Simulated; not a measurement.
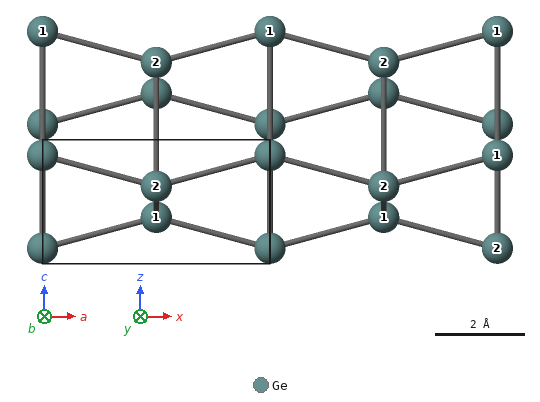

Crystalline Ge (Imma): the cell is strained in shear in the xz plane, with the atoms kept at their fractional coordinates. x, y and z are the Cartesian axes of the input. The picture shows the reference cell. Style: ball-and-stick. Shown: the conventional cell (2 times the calculation's cell), repeated 2 × 2 × 2 with one cell outlined, along the b axis. Lengths and directions refer to the drawn axes.

Method: DFT PBEsol, scalar-relativistic, plane waves, PAW. (plane-wave cutoff 420 eV; k-point mesh 24 × 24 × 24; occupations gaussian; smearing width 0.15 eV; no spin polarisation). Energies (free energies at the smearing named) are counted from the relaxed crystal.

Input
```yaml
crystal:
  lattice:
    - [-2.5637634457, 2.5621121131, 1.3967991573]
    - [2.5637634457, -2.5621121131, 1.3967991573]
    - [2.5637634457, 2.5621121131, -1.3967991573]
  atoms:
    - { symbol: Ge, position: [0.1246462076, 0.8746462076, 0.25] }
    - { symbol: Ge, position: [0.8753537924, 0.1253537924, 0.75] }
basis:
  ecutwfc: 420
kpoints:
  mp_grid: { grid: [24, 24, 24] }
hamiltonian:
  xc: pbesol
scf:
  occupations: { method: gaussian, width: 0.15 }
output:
  forces: true
  stress: true
  eigenvalues: true
```

Launched with:
```bash
dft run input.yaml --threads 1 --pin off --max-ram 2560MiB --backend cpu --events-out ev --progress --plain --runs-dir out
```

**Predict the energy profile (the strain: −0.040, −0.030, −0.020, −0.010, 0.000, 0.010, 0.020, 0.030, 0.035, 0.040).**

```tsv
engineering shear strain	energy change (meV/atom)
−0.040	4.36
−0.030	2.48
−0.020	1.11
−0.010	0.28
0.000	0.00
0.010	0.28
0.020	1.11
0.030	2.48
0.035	3.36
0.040	4.36
```

Points that are alike by symmetry were computed once.

The lowest computed point lies at the strain 0.00 (0.00 meV/atom). At the ends of the scan the energy is 4.36 meV/atom (−0.04) and 4.36 meV/atom (0.04). The curvature at zero strain, (1/V) d²E/dε², is about 48 GPa; it is C₅₅ with clamped ions. The distortion takes the space group from Imma to C2/m. At the strain −0.04 the cell of the drawing goes a 5.128 → 5.129 Å, c 2.794 → 2.794 Å, β 90.0° → 92.3°.

As a plot (hollow markers are points alike by symmetry):

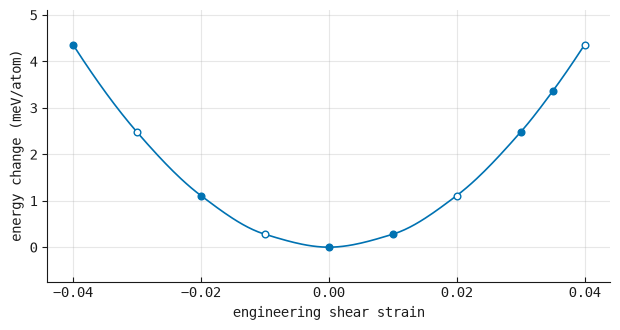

Timing: 6 of the runs behind this (PBEsol single point; inputs of 2 atoms) took 28 to 72 s of wall time each (median 52 s), on one thread of Intel Xeon 6975P-C (Granite Rapids). The hosts were shared, so the times are rough. The program was a development build.
